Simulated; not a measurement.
# Ti3O4: what the fields show

Input

```
crystal:
  lattice:
    - [2.9128162305, -4.0303540204, 0.0]
    - [2.9128162305, 4.0303540204, 0.0]
    - [0.0, 0.0, 2.9690273776]
  atoms:
    - { symbol: Ti, position: [-0.0110579039, 0.0110579039, 0.5] }
    - { symbol: Ti, position: [0.5206262911, 0.0074066942, 0.0] }
    - { symbol: Ti, position: [-0.0074066942, 0.4793737089, 0.0] }
    - { symbol: O, position: [0.7697445275, 0.7558220941, 0.0] }
    - { symbol: O, position: [0.2486815815, 0.7513184185, 0.5] }
    - { symbol: O, position: [0.2441779059, 0.2302554725, 0.0] }
    - { symbol: O, position: [0.7309284711, 0.2690715289, 0.5] }
basis:
  ecutwfc: 420
kpoints:
  mp_grid: { grid: [8, 8, 14] }
hamiltonian:
  xc: pbesol
scf:
  occupations: { method: gaussian, width: 0.15 }
output:
  forces: true
  stress: true
  eigenvalues: true
  write_density: true
  write_potential: true
  elf: true
  volumetric_format: npy
```

Run with:

```sh
dft run input.yaml --threads 2 --pin off --max-ram 5120MiB --backend cpu --events-out ev --progress --plain --runs-dir out
```

Below, planes, directions and counts refer to the conventional cell (a = 2.97 Å, b = 5.83 Å, c = 8.06 Å, α = 90.00°, β = 90.00°, γ = 90.00°).

Space group Amm2; a cell that goes back to a database of computed crystals (as listed there, or changed since), not necessarily the ambient phase; not relaxed (largest force 0.3 eV/Å); computed without spin polarisation.

These are results of DFT PBEsol, scalar-relativistic, plane waves, PAW, not measurements.

The density is the valence pseudo-density of a PAW calculation; it isn't the true density close to the nuclei.

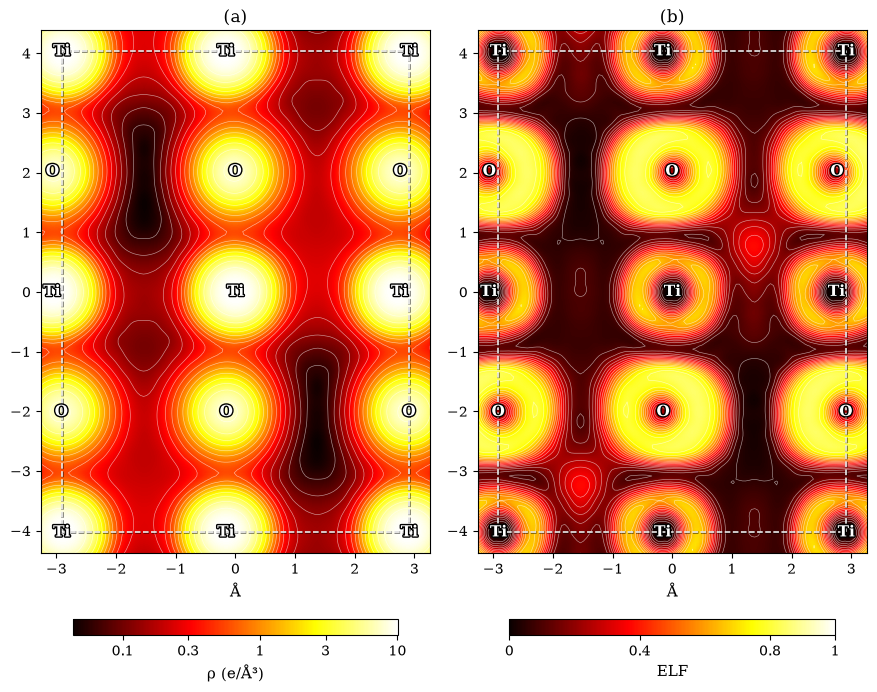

Figure 1. (a) valence charge density (pseudo); (b) ELF on the (100) plane of the conventional cell.

Describe what can be read from this map.

The plane passes through Ti and O nuclei.
Ti–O (2.02 Å): the density is about 0.58 e/Å³ at the midpoint; the ELF peaks at about 0.80 in the valence shell of O, 0.6 Å from its nucleus, and is about 0.15 at the midpoint; no shared electron pair shows on this line.
Ti–Ti (2.75 Å): the density is about 0.24 e/Å³ at the midpoint; the ELF is about 0.20 at the midpoint: no shared electron pair shows on this line.
Between the atoms the lowest density in this plane is 0.04 e/Å³.
The features right at Ti lie inside the PAW spheres, where the map follows smoothed inner orbitals and isn't to be read closely.

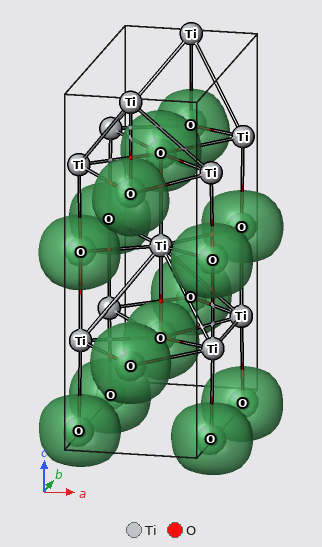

Figure 2. Isosurface of the ELF at 0.65 (green), seen slightly off an axis. Core shells and regions of very low density are left out. Sticks mark near contacts.

What do the ELF domains correspond to?

The surface consists of eight regions wrapped around O (the valence shell of each), counted in one cell of 14 atoms. Any copies at cell faces, edges or corners count once.

Metal or insulator at this level of theory?

It has no gap at the Fermi level in this calculation; for some compounds with open d or f shells that is a failure of the functional, or of the magnetic order tried, and not a property.

The PBEsol single point behind this (7 atoms in its input) took 53 s of wall time on 2 threads of Intel Xeon at 2.5 GHz (Skylake/Cascade Lake), with a peak memory of 0.61 GiB. The host was shared with other jobs. The program was a development build.
